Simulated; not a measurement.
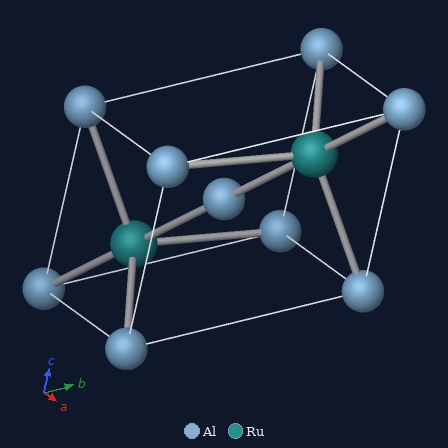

System: AlRu, space group Pm-3m (No. 221). The picture shows the cell.

The given structure:
```xyz
4
Lattice="-2.9764 0.0000 -2.9764 0.0000 -2.9764 -2.9764 -2.9764 -2.9764 0.0000" Properties=species:S:1:pos:R:3 pbc="T T T"
Al    0.0000    0.0000    0.0000
Al   -2.9764   -2.9764   -2.9764
Ru   -1.4882   -1.4882   -1.4882
Ru   -4.4646   -4.4646   -4.4646
```

Displacement pattern for amplitude 1 (x, y, z for each atom, in the order of the cell):
```csv
atom,x,y,z
Al1,0.00,0.00,0.00
Al2,0.00,0.00,0.00
Ru3,1.00,0.00,0.00
Ru4,-1.00,0.00,0.00
```

Calculation: a normal mode of the cell frozen into a crystal at growing amplitude, by plane-wave density functional theory with PAW datasets, free energies less that of the undisturbed cell, pressure positive in compression; scalar-relativistic. Level: PBEsol, no spin polarisation.

wave cutoff 420 eV; k mesh 18×18×18; occupations Gaussian; smearing width 0.15 eV; k shift (0, 0, 0) (mesh steps); start relaxed.

The points at mode amplitude −0.225, −0.075, 0.15 and 0.3 follow from computed ones by symmetry.

Predict the energy change, force along the mode and pressure against mode amplitude. The mode amplitude takes the values −0.3000, −0.2250, −0.1500, −0.0750, 0.0000, 0.0375, 0.0750, 0.1125, 0.1500, 0.1875, 0.2250, 0.2625, 0.3000 Å.

The energy rises on both sides of the starting structure, which is therefore the lowest of these points. The energy change is 1517.2 meV/cell at mode amplitude −0.3000 Å and 1517.2 meV/cell at 0.3000 Å; the lowest computed point is at mode amplitude 0.0000 Å (0.0 meV/cell). The force along the mode falls from 13.1 eV/Å at mode amplitude −0.3000 Å to −13.1 eV/Å at 0.3000 Å, and changes sign near 0.000 Å. The pressure goes from 17.2 GPa at mode amplitude −0.3000 Å to 17.2 GPa at 0.3000 Å, not monotonically, with a low of 0.0 GPa at 0.0000 Å.

```
mode amplitude, largest move (Å)  energy change (meV/cell)  force along the mode (eV/Å)  pressure (GPa)
                         -0.3000                    1517.2                         13.1            17.2
                         -0.2250                     745.0                          7.8             9.0
                         -0.1500                     303.7                          4.3             3.8
                         -0.0750                      74.1                          2.0             0.9
                          0.0000                       0.0                          0.0             0.0
                          0.0375                      18.5                         -1.0             0.2
                          0.0750                      74.1                         -2.0             0.9
                          0.1125                     167.7                         -3.0             2.1
                          0.1500                     303.7                         -4.3             3.8
                          0.1875                     491.6                         -5.8             6.1
                          0.2250                     745.0                         -7.8             9.0
                          0.2625                    1080.7                        -10.2            12.7
                          0.3000                    1517.2                        -13.1            17.2
```

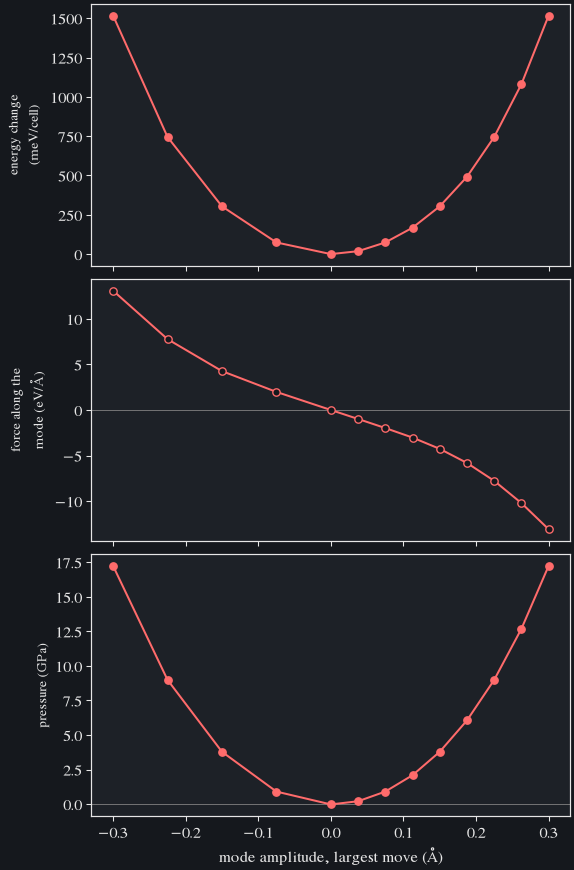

Cost: 9 of the runs behind this (PBEsol single point; inputs of 4 atoms) needed 6.5 to 16 s of wall time each (median 12 s), on 2 threads of Intel Xeon Platinum 8259CL (Skylake/Cascade Lake). Launch command: `dft run input.yaml --threads 2 --pin off --max-ram 5120MiB --backend cpu --events-out ev --progress --plain --runs-dir out`. The hosts were shared with other jobs. The program was a development build.
